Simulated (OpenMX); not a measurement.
**Energy of Bi along an even scaling of the cell**

System: Bi (1 atom in the cell).
Method: Kohn-Sham DFT of a periodic cell, PBE, OpenMX 2013 PBE set, no spin polarisation (OpenMX 3.8.5).

The 7 runs differ only in the geometry, by an even scaling of the cell at fixed fractional positions. The structure derives from a Materials Project entry.

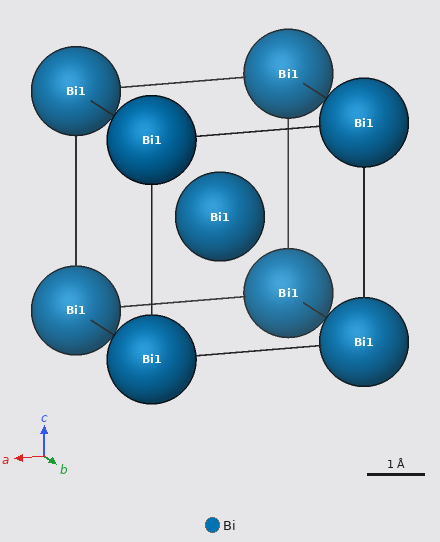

Figure 1. The structure of run 4 (spheres-only view of the cell 2 times as large as that of the calculation, set on its symmetry axes, seen at an oblique angle; atoms are numbered from 1 in the order of the input).

**Input of run 4**
```
System.CurrrentDirectory             ./
System.Name                          Bi
DATA.PATH                            ./DFT_DATA13
level.of.stdout                      1
level.of.fileout                     0
Species.Number                       1
<Definition.of.Atomic.Species
  Bi  Bi8.0-s3p2d2f1         Bi_PBE13
Definition.of.Atomic.Species>

Atoms.Number                         1
Atoms.SpeciesAndCoordinates.Unit     FRAC
<Atoms.SpeciesAndCoordinates
    1  Bi    0.0000000000    0.0000000000    0.0000000000   7.500  7.500
Atoms.SpeciesAndCoordinates>

Atoms.UnitVectors.Unit               Ang
<Atoms.UnitVectors
    -1.9814305318    1.9814305318    1.9814305318
     1.9814305318   -1.9814305318    1.9814305318
     1.9814305318    1.9814305318   -1.9814305318
Atoms.UnitVectors>

scf.XcType                           GGA-PBE
scf.SpinPolarization                 off
scf.ElectronicTemperature            580.226
scf.energycutoff                     260.0
scf.maxIter                          100
scf.EigenvalueSolver                 band
scf.Kgrid                            9 9 9
scf.Mixing.Type                      rmm-diisk
scf.Init.Mixing.Weight               0.05
scf.Min.Mixing.Weight                0.001
scf.Max.Mixing.Weight                0.3
scf.Mixing.History                   25
scf.Mixing.StartPulay                8
scf.criterion                        1.0e-8
scf.stress.tensor                    on
MD.Type                              nomd
```

Command:
```bash
openmx Bi.dat -nt 1 > Bi.std
```

Run 6 has the same physical settings and fractional positions; its lattice vectors (Å) are:
```
  -2.007505    2.007505    2.007505
   2.007505   -2.007505    2.007505
   2.007505    2.007505   -2.007505
```

**Results, with one run withheld**

| run | volume per atom (Å³) | free energy per atom, from the lowest run given (meV) |
| --- | --- | --- |
| 1 | 29.250 | 49.83 |
| 2 | 29.872 | 29.36 |
| 3 | 30.495 | 14.41 |
| 4 | 31.117 | 4.87 |
| 5 | 31.739 | 0.00 |
| 6 | 32.362 | ? |
| 7 | 32.984 | 1.51 |

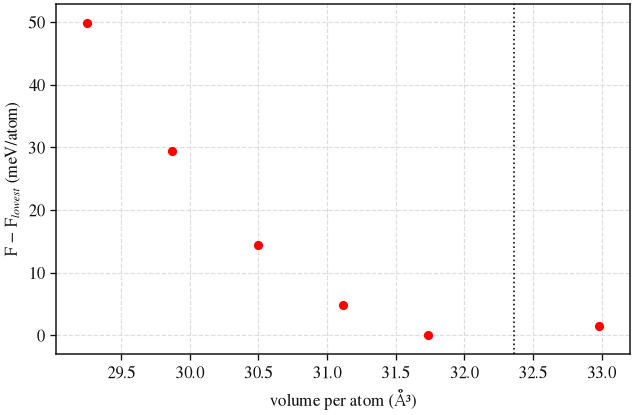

Figure 2. Free energy per atom of the runs given; the dotted line marks run 6.

What should run 6 give?

A cubic polynomial in V^(−2/3) (the Birch–Murnaghan form), fitted to the 6 runs given, misses them by at most 0.11 meV per atom. With x = V^(−2/3) − 0.10162 Å⁻², it reads F = 8.1503 + 6624.4 x + 1.2038e+06 x² + 8.8338e+06 x³ (meV per atom). At run 6 it gives −1.05 meV per atom, and the run itself gives −0.94. The fit has its minimum at 32.211 Å³ per atom, where V d²F/dV² gives 48.7 GPa: the bulk modulus at this level, since symmetry fixes the shape and the positions.

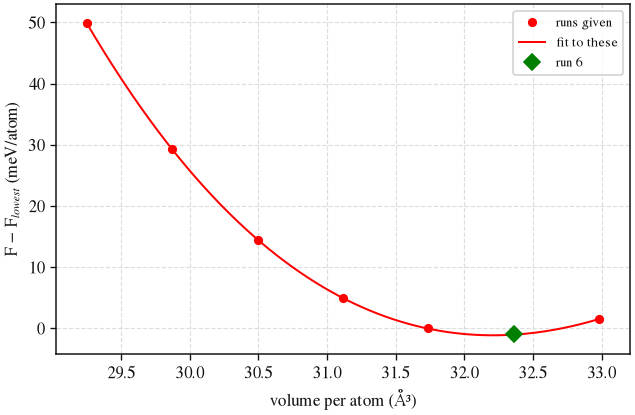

Figure 3. The fit and the withheld run.

**Some lines of the output (run 6)**
```
[...]
  Cell_Volume =    218.386802757244 (Bohr^3)
        Total energy (Hartree) at MD = 1
   kloop=0
   kloop=1
   kloop=364
```

Notes: Spin–orbit coupling is left out, which matters for Bi. With a small basis of atomic orbitals these values can differ much from converged plane-wave results.

Time and hardware: 7 timed runs behind this (PBE single point) needed 32 to 43 s of wall time each (median 35 s), on one thread of Arm Neoverse V2. The hosts were shared, so the times are rough.
